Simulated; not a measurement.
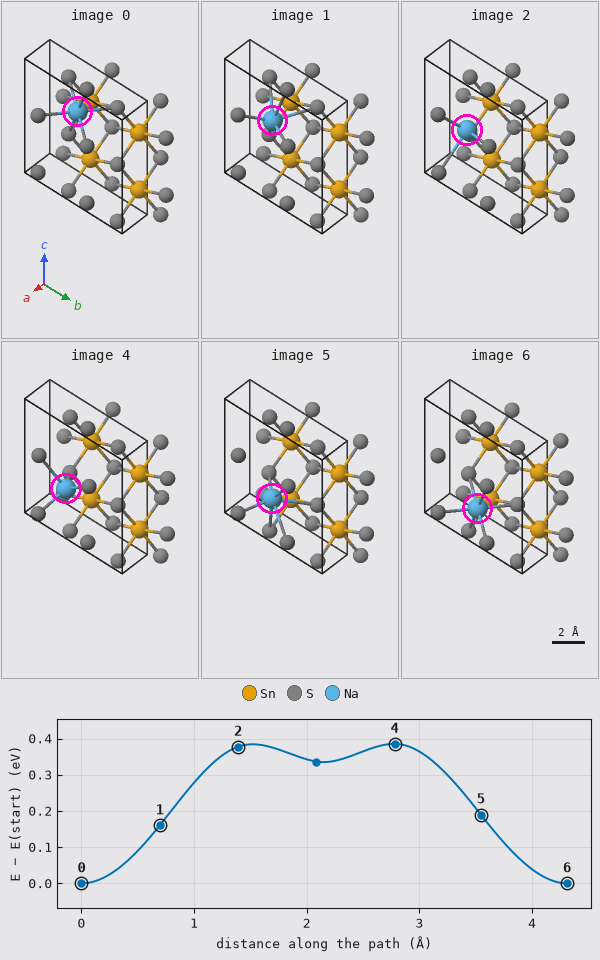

A search for the minimum-energy path of a defect cell of composition NaSn$_{4}$S$_{8}$ (cell charge +1) (13 atoms in the cell) by the nudged elastic band. Images are numbered from 0 (start) to 6 (end). Style: ball-and-stick. Shown: the simulation cell (origin moved), slightly off an axis. The moving atom is ringed, with any periodic copies. Bonds to atoms that aren't drawn are left out.

All numbers below come from an electronic-structure code, DFT PBE, scalar-relativistic, plane waves, PAW. Run with plane-wave cutoff 420 eV; k-point mesh 2 × 2 × 2; Gaussian smearing 0.02 eV; 5 movable images; climbing image.

What happens along the path, and what is the barrier?

Answer. The two ends have the same energy, and the highest point, image 4, lies 0.39 eV above the start. The profile has 2 maxima (images 2, 4) with a dip at image 3 (+0.34 eV), so the process runs in steps. The path has more than one stage, and so few images may leave a stage unresolved. The Na atom travels furthest, 3.70 Å from end to end, along −c, on a path that bends up to 1.05 Å away from the straight line. At the highest image its nearest neighbour (S) is 2.50 Å away, against 2.88 Å at the start, and the surrounding atoms stand up to 0.20 Å off the mean of their end positions. The band converged in 17 iterations. The largest component of the band force went from 2.6 to 0.02 eV/Å. The climbing image converged on the top of the path. Its curvatures weren't checked.

Limits of the set-up: the periodic images lie only 6.8 Å apart, so the values are limited by the cell's size; the cell is charged, on a uniform background, and energies carry no finite-size correction.

Cost: a run of the PBE path search behind this (13 atoms in its input) took 2.5 min of wall time on 4 threads of Intel Xeon 6975P-C (Granite Rapids), with a peak memory of 1.7 GiB. Launch command: `dft run input.yaml --threads 4 --pin off --max-ram 8192MiB --backend cpu --events-out ev --progress --plain --runs-dir out`. The host was shared with other jobs. The program was a development build.
